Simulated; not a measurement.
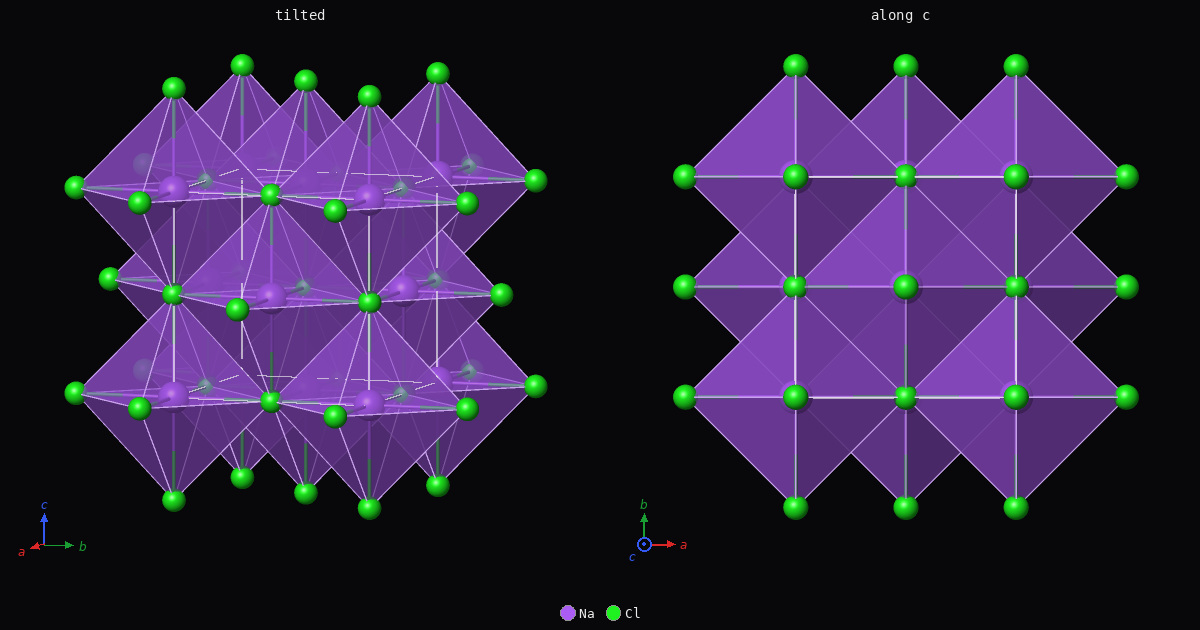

Drawn in the polyhedral manner and seen slightly off an axis and along the c axis. Thin lines show the conventional unit cell, with boundary atoms drawn in all their periodic places. Some atoms of the next cells are drawn as well.

The lattice constants are a = 5.49 Å, b = 5.49 Å, c = 5.49 Å, α = 90.00°, β = 90.00°, γ = 90.00°.

Bond cut-offs: Cl–Na up to 3.46 Å (cut-off distances).

The composition is NaCl.

**Lattice type?**

Face-centred cubic.

**Which space group does it belong to?**

Fm-3m (No. 225), with Na on 4a and Cl on 4b.

**Describe the environment of the Cl atoms.**

Six Na in an octahedral arrangement at about 2.7 Å.

**How do the bonded atoms link up through the crystal?**

The bonds build a three-dimensional framework.

**How are the polyhedra built and linked?**

The polyhedra are NaCl6 octahedra; they share corners and edges.

Starting structure: a structure listed in the Materials Project. Earlier steps of the study may have refined or changed the cell and positions. A calculation with the program used it as input.

Time and hardware: the PBE single point behind this (2 atoms in its input) took 2 s of wall time on one thread (processor not recorded). Command: `dft run input.yaml --threads 1 --pin off --max-ram 1331MiB --backend cpu --events-out ev --progress --plain --runs-dir out`. The program was a development build.
